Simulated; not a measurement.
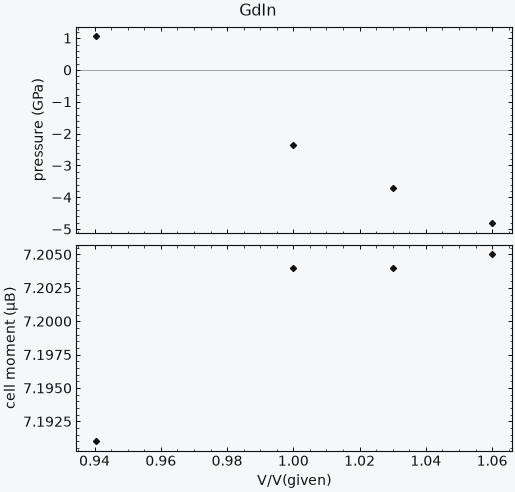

The picture above shows the pressure and cell moment against V/V(given) for GdIn, space group Pm-3m (No. 221).

The given structure:
```
Gd In
1.0
     3.79966    0.00000    0.00000
     0.00000    3.79966    0.00000
     0.00000    0.00000    3.79966
Gd In
1 1
Direct
  0.00000 0.00000 0.00000
  0.50000 0.50000 0.50000
```

How it was computed, with an electronic-structure code: periodic Kohn-Sham DFT of a crystal at fixed atoms, scaled to the stated factor times the given cell; pressure positive in compression. Level: PBEsol, collinear spin. The state reached is ferromagnetic.

method frozen-core PAW; relativity scalar; k mesh 9×9×9; occupations Fermi–Dirac; smearing width 0.05 eV; wave cutoff 420 eV; PAW set soft_2.

V(given) is 27.43 Å³/atom.

The point at V/V(given) 0.970 is left out of the plot. What does the calculation give there?

| V/V(given) | pressure (GPa) | cell moment (μB) |
| --- | --- | --- |
| 0.970 | −0.775 | 7.201 |

Keep in mind: PAW files made with PBE; no spin-orbit coupling on heavy atoms; open f shell, the state may not be the lowest.

Run times: 5 timed runs behind this (inputs of 2 atoms) took 9.7 to 23 s of wall time each (median 12 s), on one thread (processor not recorded). The program was a development build.
